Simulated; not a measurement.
# Calculations on Ba₂LuRuO₆

### Relaxation

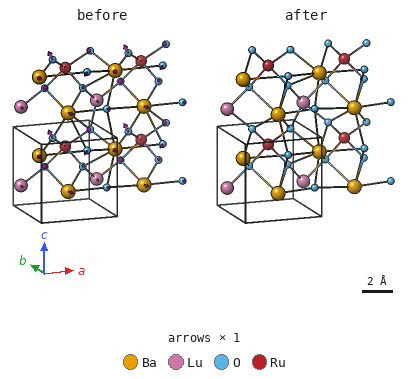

The structure of an amorphous cell of composition Ba2LuRuO6 (coarse preliminary run) before (left) and after (right) a relaxation, at one scale. The purple arrows give the displacements (the part carried along by the change of the cell is left out), at their true length.

Style: ball-and-stick. Shown: the cell of the calculation, repeated 2 × 1 × 2 with one cell outlined, slightly off an axis.

All numbers below come from an electronic-structure code, DFT PBEsol, scalar-relativistic, plane waves, PAW.

Input file:
```yaml
crystal:
  lattice:
    - [5.4296629118, 0.0, 0.0]
    - [0.0, 5.4296629118, 0.0]
    - [0.0, 0.0, 5.4296629118]
  atoms:
    - { symbol: Ba, position: [0.0625573699, 0.244224511, 0.7976691492] }
    - { symbol: Ba, position: [0.4736168163, 0.3249935221, 0.2898792519] }
    - { symbol: Lu, position: [0.0189192818, 0.7794685862, 0.30085351] }
    - { symbol: O, position: [0.3531920522, 0.8354221336, 0.4991006022], spin: 0.14 }
    - { symbol: O, position: [0.7528472799, 0.5591955191, 0.5307499491], spin: 0.14 }
    - { symbol: O, position: [0.6200406468, 0.0498273686, 0.8602802154], spin: 0.14 }
    - { symbol: O, position: [0.9124155509, 0.1352018624, 0.3468083636], spin: 0.14 }
    - { symbol: O, position: [0.3550049624, 0.5605646516, 0.9237424503], spin: 0.14 }
    - { symbol: O, position: [0.8746980526, 0.6242386073, 0.9786794108], spin: 0.14 }
    - { symbol: Ru, position: [0.5910972579, 0.7435997752, 0.761934909], spin: 1.55 }
basis:
  ecutwfc: 420
kpoints:
  mp_grid: { grid: [1, 1, 1] }
hamiltonian:
  xc: pbesol
scf:
  occupations: { method: gaussian, width: 0.05 }
  lower_state_search: "off"
output:
  forces: true
  stress: true
  eigenvalues: true
  populations: true
magnetization:
  spin_polarized: true
relax:
  adjacent_minimum: "off"
  f_tol: 0.05
  max_steps: 45
  cell: { stress_tol: 0.3, fix: [shape] }
```

Command:
```bash
dft run input.yaml --threads 8 --pin off --max-ram 14336MiB --backend cpu --events-out ev --progress --plain --runs-dir out
```

### Summarise the run.

O8 moves most relative to the cell: 0.76 Å along [−1 3 3]. By element the largest moves are O 0.76 Å, Ba 0.45 Å, Lu 0.24 Å, Ru 0.13 Å. The drawn cell changes as follows: a = b = c 5.430 → 5.454 Å (+0.5 %); the volume changes by +1.4 %. Among the contacts that change: Ba1–O4 3.927 → 2.901 Å, Lu3–O8 2.989 → 2.172 Å, Ba2–O9 3.200 → 2.485 Å, Ba2–O4 2.964 → 3.670 Å. New near contacts form, among them: Ba1–O4 (3.93 → 2.90 Å), Lu3–O8 (2.99 → 2.17 Å). Bond angles that change, for instance: Ba1–O8–Ru10 134.3° → 98.5°, O5–Ru10–O8 111.4° → 140.7°, O7–Ba1–O8 128.2° → 152.5°. Over 13 accepted moves (18 points after the start) the energy falls by 138 meV per atom. Largest force component left free by the constraints: 1.4 eV/Å at the start, 0.026 eV/Å at the end. Pressure: 2.02 GPa at the start and 0.05 GPa at the end. The line search rejected the trial steps at points 8, 12, 14, 16 of the run, counted from 0. The SCF was repeated once at an unchanged geometry on a basis and grid sized afresh for the cell, which shifted the energy by 1.2 meV per atom at most. The run took 19 s on 8 threads of Arm Neoverse V1, on a shared host, peak memory 0.47 GiB.

Limits of the set-up: the periodic images lie only 5.4 Å apart, so the values are limited by the cell's size.

### Relaxation

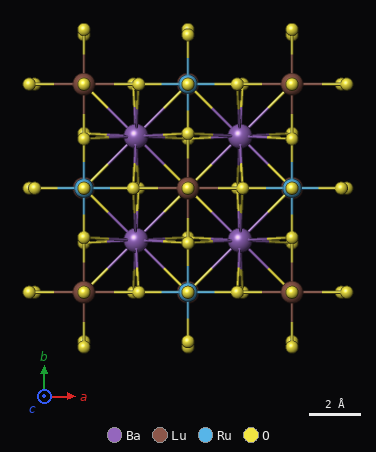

This is the input geometry for a relaxation of crystalline Ba2LuRuO6 (set up in Fm-3m). The picture is a ball-and-stick view of the conventional cell (4 times the calculation's cell), seen along the c axis. Lengths and directions refer to the drawn axes.

Theory: DFT PBEsol, scalar-relativistic, plane waves, PAW.

The input:
```yaml
crystal:
  lattice:
    - [0.0, 4.14974062, 4.14974062]
    - [4.14974062, 0.0, 4.14974062]
    - [4.14974062, 4.14974062, 0.0]
  atoms:
    - { symbol: Ba, position: [0.25, 0.25, 0.25] }
    - { symbol: Ba, position: [0.75, 0.75, 0.75] }
    - { symbol: Lu, position: [0.0, 0.0, 0.0] }
    - { symbol: Ru, position: [0.5, 0.5, 0.5], spin: 1.55 }
    - { symbol: O, position: [0.7369, 0.2631, 0.2631], spin: 0.13 }
    - { symbol: O, position: [0.2631, 0.7369, 0.2631], spin: 0.13 }
    - { symbol: O, position: [0.2631, 0.7369, 0.7369], spin: 0.13 }
    - { symbol: O, position: [0.7369, 0.2631, 0.7369], spin: 0.13 }
    - { symbol: O, position: [0.2631, 0.2631, 0.7369], spin: 0.13 }
    - { symbol: O, position: [0.7369, 0.7369, 0.2631], spin: 0.13 }
basis:
  ecutwfc: 420
kpoints:
  mp_grid: { grid: [6, 6, 6] }
hamiltonian:
  xc: pbesol
scf:
  occupations: { method: gaussian, width: 0.05 }
  lower_state_search: "off"
output:
  forces: true
  stress: true
  eigenvalues: true
  populations: true
magnetization:
  spin_polarized: true
relax:
  adjacent_minimum: "off"
  f_tol: 0.005
  max_steps: 80
  cell: { stress_tol: 0.05 }
```

Launched with:
```bash
dft run input.yaml --threads 8 --pin off --max-ram 14336MiB --backend cpu --events-out ev --progress --plain --runs-dir out
```

**What does the optimiser find from here?**

The energy falls by 4.6 meV per atom in 5 accepted moves (7 points after the start). The largest force component left free by the constraints goes from 0.085 to 0.00028 eV/Å. The pressure goes from −3.90 to −0.01 GPa. At 2 points the geometry stayed and the basis and grid were re-selected for the new cell (energy shift of 1.2 meV per atom at most each time). No atom moves by more than 0.005 Å relative to the cell. The drawn cell changes as follows: a = b = c 8.299 → 8.227 Å (−0.9 %); the volume changes by −2.6 %. Among the contacts that change: Ba1–Lu3 3.594 → 3.562 Å, Ba1–Ru4 3.594 → 3.562 Å, Ba1–O10 2.936 → 2.911 Å, Lu3–O10 2.184 → 2.163 Å. Cost: 32 s on 8 threads of Arm Neoverse V1 (shared host), peak memory 0.94 GiB.

Step by step:

```tsv
step	E − E(0), meV/atom	largest force component, eV/Å	pressure, GPa	volume, Å³/atom	note
0	0.00	0.0855	-3.90	14.292	
1	-5.33	0.1568	1.62	13.782	
2	-5.75	0.0330	-0.12	13.940	
3	-5.78	0.0089	-0.03	13.934	
4	-5.79	0.0000	0.00	13.932	
5	-4.62	0.0003	-0.15	13.932	same geometry, new basis
6	-4.68	0.0003	0.00	13.919	
7	-4.62	0.0003	-0.01	13.919	same geometry, new basis
```

After the run, drawn alike:

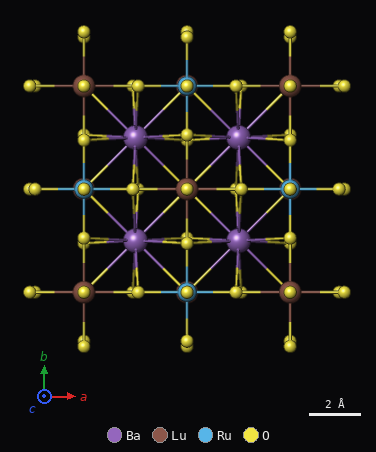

### Dynamics

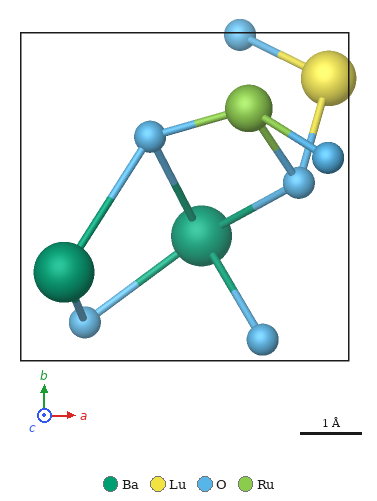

Starting frame of a dynamics run of an amorphous cell of composition Ba$_{2}$LuRuO$_{6}$ (10 atoms in the cell). Style: ball-and-stick. Shown: the simulation cell, along the c axis. Bonds to atoms that aren't drawn are left out.

Level of theory: DFT PBEsol, scalar-relativistic, plane waves, PAW.

Input file:
```yaml
crystal:
  lattice:
    - [5.4296629118, 0.0, 0.0]
    - [0.0, 5.4296629118, 0.0]
    - [0.0, 0.0, 5.4296629118]
  atoms:
    - { symbol: Ba, position: [0.1282932313, 0.2661995825, 0.7737655299] }
    - { symbol: Ba, position: [0.5474781857, 0.3768182359, 0.2538150199] }
    - { symbol: Lu, position: [0.9348849243, 0.8569345972, 0.3005179192] }
    - { symbol: O, position: [0.1917892541, 0.1133880703, 0.2614991065], spin: 0.14 }
    - { symbol: O, position: [0.7338269548, 0.0605428008, 0.5801991857], spin: 0.14 }
    - { symbol: O, position: [0.6648731346, 0.9895894252, 1.0318771333], spin: 0.14 }
    - { symbol: O, position: [0.8441091232, 0.5388030615, 0.5348518034], spin: 0.14 }
    - { symbol: O, position: [0.3908874334, 0.6791602094, 0.6502934081], spin: 0.14 }
    - { symbol: O, position: [0.9333982758, 0.6148479296, 0.9861407765], spin: 0.14 }
    - { symbol: Ru, position: [0.6917304188, 0.7654795643, 0.7624001834], spin: 1.55 }
basis:
  ecutwfc: 420
kpoints:
  mp_grid: { grid: [1, 1, 1] }
hamiltonian:
  xc: pbesol
scf:
  occupations: { method: gaussian, width: 0.1 }
  lower_state_search: "off"
  convergence: { dr2_threshold: 1.0e-06 }
output:
  forces: true
  stress: true
  eigenvalues: true
  populations: true
magnetization:
  spin_polarized: true
md:
  timestep: 2.0
  n_steps: 240
  ensemble: nvt_langevin
  friction: 0.04
  temperature: 3300
  initial_velocities: maxwell_boltzmann
  seed: 180260
```

Command:
```bash
dft run input.yaml --threads 8 --pin off --max-ram 14336MiB --backend cpu --events-out ev --progress --plain --runs-dir out
```

> Predict how the run goes.

Over the second half the temperature averages 3326 K (spread ±1134 K). The potential energy in the second half lies on average 482 meV per atom above the first frame. The mean pressure there is 11.4 GPa. In the second half of the run the atoms are, in the root-mean-square, this far from where they began (common drift taken out): O 1.46 Å, Ru 0.93 Å, Lu 0.78 Å, Ba 0.41 Å. Against the typical shortest distance between atoms in the first frame, about 1.9 Å these are large excursions, but over 480 fs one can't yet tell strong vibration from the start of diffusion. 1 of the 10 free atoms end more than three quarters of that spacing from the start.

Along the run (each row but the first and the last is the mean over the interval that it begins):

```json
{"time (fs)": "0.0", "potential energy (meV/atom)": "0.0", "T (K)": "2970", "p (GPa)": "7.4"}
{"time (fs)": "48.0", "potential energy (meV/atom)": "378.7", "T (K)": "3595", "p (GPa)": "11.6"}
{"time (fs)": "96.0", "potential energy (meV/atom)": "465.6", "T (K)": "3067", "p (GPa)": "9.7"}
{"time (fs)": "144.0", "potential energy (meV/atom)": "622.4", "T (K)": "3322", "p (GPa)": "3.9"}
{"time (fs)": "192.0", "potential energy (meV/atom)": "406.1", "T (K)": "4419", "p (GPa)": "10.2"}
{"time (fs)": "240.0", "potential energy (meV/atom)": "447.1", "T (K)": "2806", "p (GPa)": "10.3"}
{"time (fs)": "288.0", "potential energy (meV/atom)": "494.2", "T (K)": "2585", "p (GPa)": "7.3"}
{"time (fs)": "336.0", "potential energy (meV/atom)": "551.1", "T (K)": "4866", "p (GPa)": "13.9"}
{"time (fs)": "384.0", "potential energy (meV/atom)": "446.3", "T (K)": "3589", "p (GPa)": "13.9"}
{"time (fs)": "432.0", "potential energy (meV/atom)": "475.0", "T (K)": "2810", "p (GPa)": "11.6"}
{"time (fs)": "480.0", "potential energy (meV/atom)": "363.5", "T (K)": "2684", "p (GPa)": "8.6"}
```

The paths of the atoms:

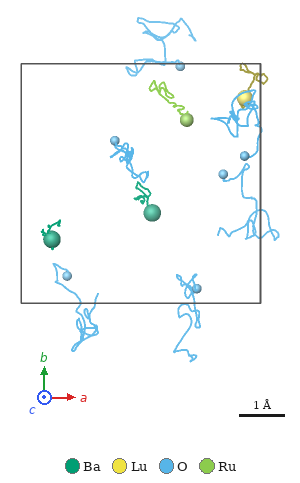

Limits of the set-up: the periodic images lie only 5.4 Å apart, so the values are limited by the cell's size.

The run took 3.3 min on 8 threads of Arm Neoverse V1, on a shared host, peak memory 0.5 GiB.
